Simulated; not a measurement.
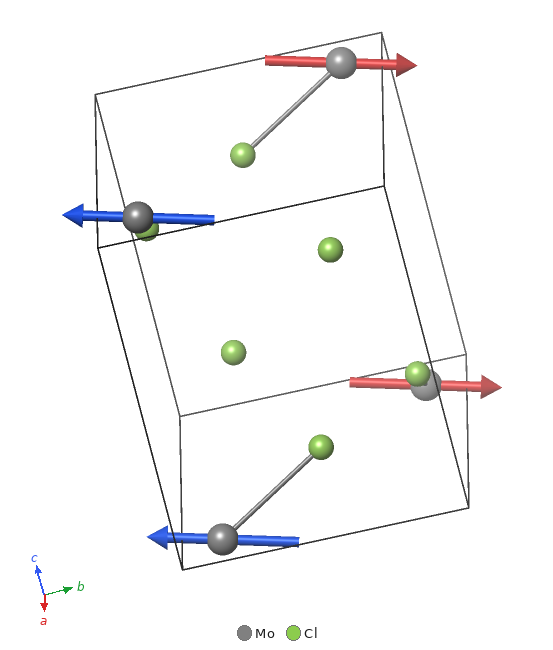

The structure above is drawn in ball-and-stick style and viewed from a general direction. The cell (the run's own, in a reduced setting) is drawn as a box. Arrows are the site magnetic moments above 0.25 μB (those induced on non-metal atoms are left out); longer means larger, in their computed directions (spin part only); red points roughly along the largest moment (counted as +), blue roughly against it and purple across it. The run used spinors without spin-orbit coupling, so the overall direction is arbitrary.

This is the state reached for MoCl$_{3}$. The numbers come from an electronic-structure code, DFT, PAW plane waves, PBE, using a kinetic-energy cutoff of 420 eV, k-points about 0.35 Å⁻¹ apart, cold smearing of 0.18 eV, spinor wavefunctions.

Question: Which kind of magnetic order is this?

Answer: Antiferromagnetic (within this cell). Site moments: 1 Mo +1.3 μB and 1 Mo −1.3 μB. The net spin moment of the whole cell is 0.0 μB.

The model is a structure as deposited in the Crystallography Open Database, scaled to 104.1 % of the listed volume; its atoms and cell weren't optimised. It was the input of a calculation with the program.

At this level of theory the cell isn't at rest (force components up to 0.8 eV/Å), so its distances can differ from those at equilibrium, the more so the softer the solid, and its magnetic state may change on relaxation.

Run time: the run behind this (8 atoms in its input) took 52 s on 4 threads (processor not recorded). The program was a development build.
